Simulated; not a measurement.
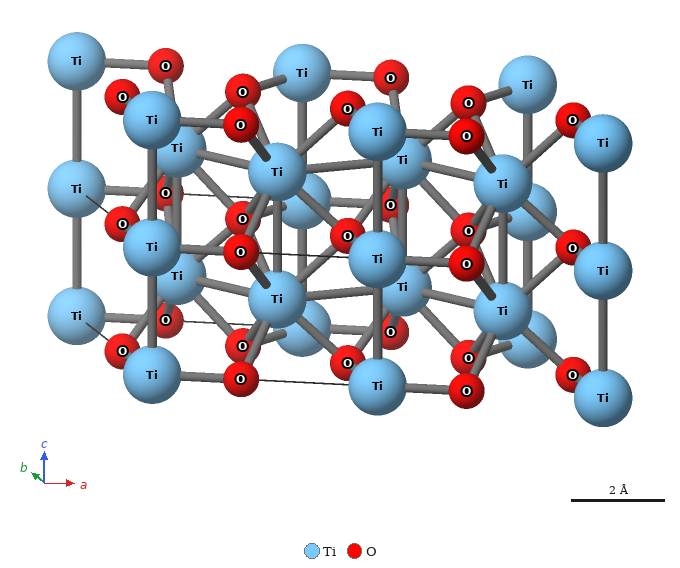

*The structure as given in the input (ball-and-stick view of the cell of the calculation, repeated 2 × 1 × 2, seen slightly off an axis). An atom can appear more than once, as a periodic image.*

## TiO: single-point calculation

System: TiO (P-62m, 6 atoms in the cell).
Method: DFT PBEsol, scalar-relativistic, plane waves, PAW, no spin polarisation.

The structure derives from a Materials Project entry.

## The program's output
```
Engine: dft, aarch64-unknown-linux-gnu
Pseudopotentials: kind: paw
Pseudopotential: Ti, paw, valence charge 12, recommended cutoff 420 eV (normal), Ti.paw
Pseudopotential: O, paw, valence charge 6, recommended cutoff 420 eV (normal), O.paw
Functional definition: PBEsol
  exchange = pbesol_x
  correlation = pbesol_c
Crystal: 6 atoms, lattice volume = 61.938 Å³
Basis set: ecut = 420 eV, 1251 PW (Γ), exchange–correlation on 72×72×40 points (8 copies of the dense FFT grid, shifted against one another)
Bands: 33, of which v1, the nominal top of the filled ones, is band 27 counted from 1 (26 counted from 0)
Symmetry: 12 space group operations
Space group: P-62m (ITA 189), of the structure as read, at distance tolerance 4.0e-5 Å
k-points: 133 of 1728 (time reversal used)
Non-local potential: Ti, projectors of the file, l = 0: 3, l = 1: 2, l = 2: 3, l = 3: 1
Non-local potential: O, projectors of the file, l = 0: 2, l = 1: 2, l = 2: 1
PAW form: soft (Blöchl's): semilocal exchange-correlation on the pseudo side does not see the compensation charge
PAW frozen core: Ti, regenerated for the run's functional, and the local potential with it (the file was generated under x = pbe(κ = 0.804, μ = 0.2195149727645171), c = pbe(β = 0.06672455060314922))
PAW frozen core: O, regenerated for the run's functional, and the local potential with it (the file was generated under x = pbe(κ = 0.804, μ = 0.2195149727645171), c = pbe(β = 0.06672455060314922))
PAW one-centre angular grid: Ti, 590 points (default); XC on 64 Gauss nodes
PAW one-centre angular grid: O, 110 points (default); XC on 64 Gauss nodes
Initial density: superposition of atomic densities (neutral atoms: chi_scale 0, normalization atom), corrected by the library's trained network
Initial wavefunctions: pseudopotential atomic-orbital guess
Functional: x = pbesol(κ = 0.804, μ = 0.12345679012345678), c = pbesol(β = 0.046)
SCF iter   1: F=—  HF=-9112.828022 eV  |F-HF|=—  |Δ(HF+E_count)|=         —  Δρ=1.45e-2  dr2=9.28e-2  ethr=1.77e-3  ⟨swp⟩=4.5  Hψ=16967  notcnv=0
preconditioner: auto → Kerker (q_TF=auto, 2.667 Å⁻¹)  [metal: Δε(μ)=0.039 eV  Ē_g=9.841 eV  σ=0.100 eV  W_gap=0.21  n_scr=26 (ndim 8)  ℏωp=25.8 eV  f_vac=0.000  D(μ)=0.72/eV (n_scr^D=0)]
SCF iter   2: F=—  HF=-9112.806565 eV  |F-HF|=—  |Δ(HF+E_count)|=   2.15e-2  Δρ=5.83e-3  dr2=1.79e-2  ethr=1.72e-4  ⟨swp⟩=2.0  Hψ=7657  notcnv=0  defer=150
SCF iter   3: F=—  HF=-9112.803264 eV  |F-HF|=—  |Δ(HF+E_count)|=   3.30e-3  Δρ=1.81e-3  dr2=2.10e-3  ethr=3.32e-5  ⟨swp⟩=2.3  Hψ=6456  notcnv=0  defer=150
SCF iter   4: F=—  HF=-9112.802900 eV  |F-HF|=—  |Δ(HF+E_count)|=   3.64e-4  Δρ=4.99e-4  dr2=1.68e-4  ethr=3.88e-6  ⟨swp⟩=2.4  Hψ=6102  notcnv=0  defer=150
SCF iter   5: F=—  HF=-9112.802863 eV  |F-HF|=—  |Δ(HF+E_count)|=   3.67e-5  Δρ=1.56e-4  dr2=1.41e-5  ethr=3.10e-7  ⟨swp⟩=2.2  Hψ=6363  notcnv=0  defer=150
SCF iter   6: F=—  HF=-9112.802764 eV  |F-HF|=—  |Δ(HF+E_count)|=   9.98e-5  Δρ=3.16e-5  dr2=6.72e-7  ethr=2.61e-8  ⟨swp⟩=2.2  Hψ=6224  notcnv=0  defer=150
SCF iter   7: F=-9112.802763 eV  HF=-9112.802763 eV  |F-HF|=2.38e-8  |Δ(HF+E_count)|=   6.34e-8  Δρ=7.79e-6  dr2=4.91e-8  ethr=1.85e-10  ⟨swp⟩=8.7  Hψ=17477  notcnv=0
SCF 1 converged in 7 iterations: F = -9112.802763 eV  dr2 = 4.91e-8
  greatest PAW one-centre occupation: 0.999 electrons in one spin orbital (limit 2), on the Ti atom at site 2 (counted from 0), in its partial waves of l = 0
```

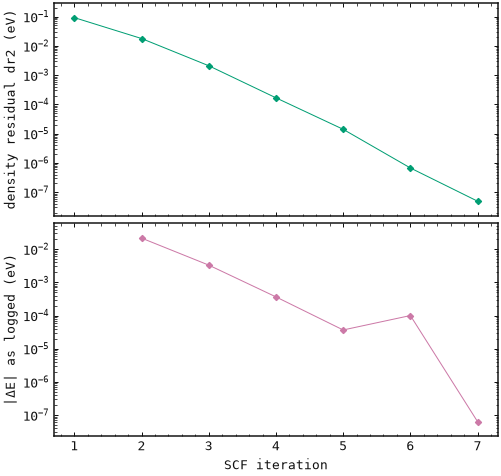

*Convergence of the self-consistent field: density residual dr2 and size of the energy change against the SCF iteration.*

The residual falls at every step.

```
SCF converged after 7 iterations
Free energy (F): -9112.802763 eV
Harris-Foulkes:  -9112.802763 eV  (|F-HF|=2.38e-8)
Internal energy: -9112.799074 eV  (E = F + TS)
E sigma→0 (E₀):  -9112.800919 eV
Entropy (-TS):   -0.003690 eV (-0.615 meV/atom)
Fermi energy:    15.917409 eV
--- Per-component energies (eV) ---
  E_band       = -368.435364
  E_kinetic    = 1349.681606
  E_local      = -3004.087406  (includes V_loc(G=0)·N_el)
  E_nonlocal   = 170.475375
  E_hartree    = 1191.768009
  E_xc         = -512.686531
  E_vxc        = -650.641106  (∫ρ·V_xc dr)
  E_paw        = -3524.123703  (= ΣΔE_a)
  E_vpaw       = -617.408554  (= ΣTr[D̂ρ^β])
  E_aug_tail   = 0.007630  (compensation charges beyond the density's cutoff)
  E_ewald      = -4784.358070
  E_core_change = 0.524017  (= ΣΔE_core)
  E_smearing   = -0.003690  (= −TS)
  E_closure    = -0.000000  (closes the sum)
  Σ components = -9112.802763   (vs F -9112.802763, Δ=0.00e0)
--- Forces (eV/Å), atoms counted from 1 ---
  atom   1  Ti    -0.00000000     0.00000000     0.00000000
  atom   2  Ti    -0.00000000    -0.00000000     0.00000000
  atom   3  Ti    -0.00000000    -0.00000000     0.00000000
  atom   4  O      0.01478996     0.02561696     0.00000000
  atom   5  O     -0.02957991     0.00000000     0.00000000
  atom   6  O      0.01478996    -0.02561696     0.00000000
  max |Σ_I F_I| component: 3.12e-17 eV/Å
--- Stress (GPa, compression-positive) ---
       -5.101290      -0.000000       0.000000
        0.000000      -5.101290       0.000000
        0.000000       0.000000      -7.078905
  P = ⅓ Tr σ = -5.7605 GPa (-57.605 kbar)
--- Band table (eV; the first three rows and the last of 133) ---
  k-point 0: bands = ["-42.1529", "-42.0714", "-41.5964", "-18.7274", "-18.7274", "-18.4291", "-18.4291", "-18.4195", "-18.3279", "-18.1169", "-18.1169", "-17.5408", "-6.1093", "-4.5427", "-4.5427", "6.5714", "8.2565", "8.2565", "9.2024", "9.2024", "9.3392", "10.0293", "10.0293", "10.3572", "12.4694", "15.0586", "15.0648", "15.0648", "16.1854", "16.1854", "16.6683", "16.6683", "17.0732"]
  k-point 1: bands = ["-42.1488", "-42.0678", "-41.5934", "-18.7177", "-18.7177", "-18.4629", "-18.4215", "-18.4215", "-18.3609", "-18.1178", "-18.1178", "-17.5678", "-6.0367", "-4.5575", "-4.5575", "6.6923", "8.2026", "8.2026", "9.1479", "9.1479", "9.3786", "9.9713", "10.0017", "10.0017", "12.8568", "14.9557", "14.9557", "15.2202", "16.3500", "16.3500", "16.7361", "16.7361", "17.1266"]
  k-point 2: bands = ["-42.1377", "-42.0580", "-41.5854", "-18.6911", "-18.6911", "-18.5797", "-18.4503", "-18.4001", "-18.4001", "-18.1208", "-18.1208", "-17.6411", "-5.8369", "-4.5986", "-4.5986", "7.0275", "8.0529", "8.0529", "8.9980", "8.9980", "9.0880", "9.6045", "9.9484", "9.9484", "13.6628", "14.7550", "14.7550", "15.6886", "16.6147", "16.6147", "16.8369", "16.8369", "17.2777"]
  k-point 132: bands = ["-42.0547", "-42.0547", "-41.5521", "-18.9424", "-18.9424", "-18.6291", "-18.4346", "-18.4346", "-18.2503", "-18.1385", "-18.1385", "-17.9188", "-4.9619", "-4.7502", "-4.7502", "7.5100", "7.5100", "7.8519", "7.8519", "8.1598", "8.3284", "8.9687", "10.2047", "10.2047", "14.4373", "14.4373", "14.4499", "17.1507", "17.1507", "17.2817", "17.2817", "17.3503", "17.5217"]
--- Löwdin populations: 6 sites ---
  site symbol       q [e]
     0     Ti     11.2151
     1     Ti     11.2151
     2     Ti     11.3817
     3      O      6.6249
     4      O      6.6249
     5      O      6.6249
  spilling = 0.005804 (of n_electrons = 54.000000)
```

## File populations.tsv
```
# site	symbol	l	j	q
# orbitals = lowdin
# n_electrons = 54.000000
# spilling = 0.005804
0	Ti	0_3S	-	1.918301
0	Ti	0_4S	-	0.497570
0	Ti	1_3P	-	5.989008
0	Ti	2_3D	-	2.810171
1	Ti	0_3S	-	1.918301
1	Ti	0_4S	-	0.497570
1	Ti	1_3P	-	5.989008
1	Ti	2_3D	-	2.810171
2	Ti	0_3S	-	1.928335
2	Ti	0_4S	-	0.606643
2	Ti	1_3P	-	5.987224
2	Ti	2_3D	-	2.859451
3	O	0_2S	-	1.712454
3	O	1_2P	-	4.912486
4	O	0_2S	-	1.712454
4	O	1_2P	-	4.912486
5	O	0_2S	-	1.712454
5	O	1_2P	-	4.912486
```

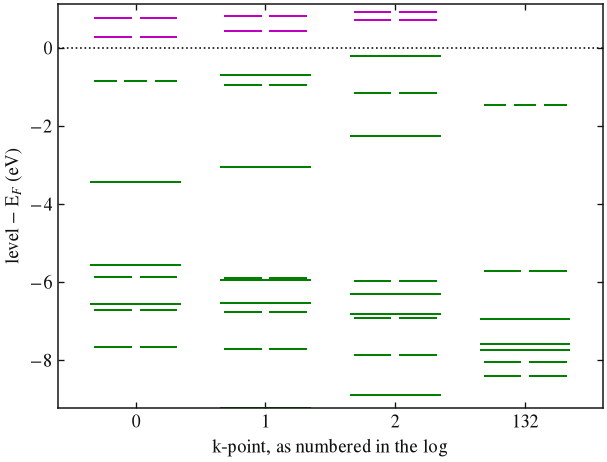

*Kohn–Sham levels near the Fermi level (dotted) at the few k-points that the log prints; levels within 0.02 eV of each other stand side by side.*

The system is metallic on the full mesh.

The run was set up as follows.

## The input
```yaml
crystal:
  lattice:
    - [4.989087772, 0.0, 0.0]
    - [-2.494543886, 4.3206767523, 0.0]
    - [0.0, 0.0, 2.87331344]
  atoms:
    - { symbol: Ti, position: [0.66666667, 0.33333333, 0.5] }
    - { symbol: Ti, position: [0.33333333, 0.66666667, 0.5] }
    - { symbol: Ti, position: [0.0, 0.0, 0.0] }
    - { symbol: O, position: [0.60555924, 0.60555924, 0.0] }
    - { symbol: O, position: [0.39444076, 0.0, 0.0] }
    - { symbol: O, position: [0.0, 0.39444076, 0.0] }
basis:
  ecutwfc: 420
kpoints:
  mp_grid: { grid: [12, 12, 12] }
hamiltonian:
  xc: pbesol
scf:
  occupations: { method: gaussian, width: 0.1 }
output:
  forces: true
  stress: true
  eigenvalues: true
  populations: true
```

Command:
```bash
dft run input.yaml --threads 1 --pin off --max-ram 2560MiB --backend cpu --events-out ev --progress --plain --runs-dir out
```

## Key numbers

```csv
quantity,value
outcome,converged
space group (tolerance 0.01 Å),P-62m (189)
electrons treated,54
free energy,−9112.8028 eV
Fermi energy,15.917 eV
gap on the k-point mesh,none (metallic)
pressure,−5.76 GPa
largest force (length of the vector),0.030 eV/Å
hardware,"1 thread of Arm Neoverse V2, 128 GiB of memory available, shared host"
wall time,32 s
peak memory,0.44 GiB
```

The cell is under a tension of 5.8 GPa at this level, so it is not at its volume of zero pressure.
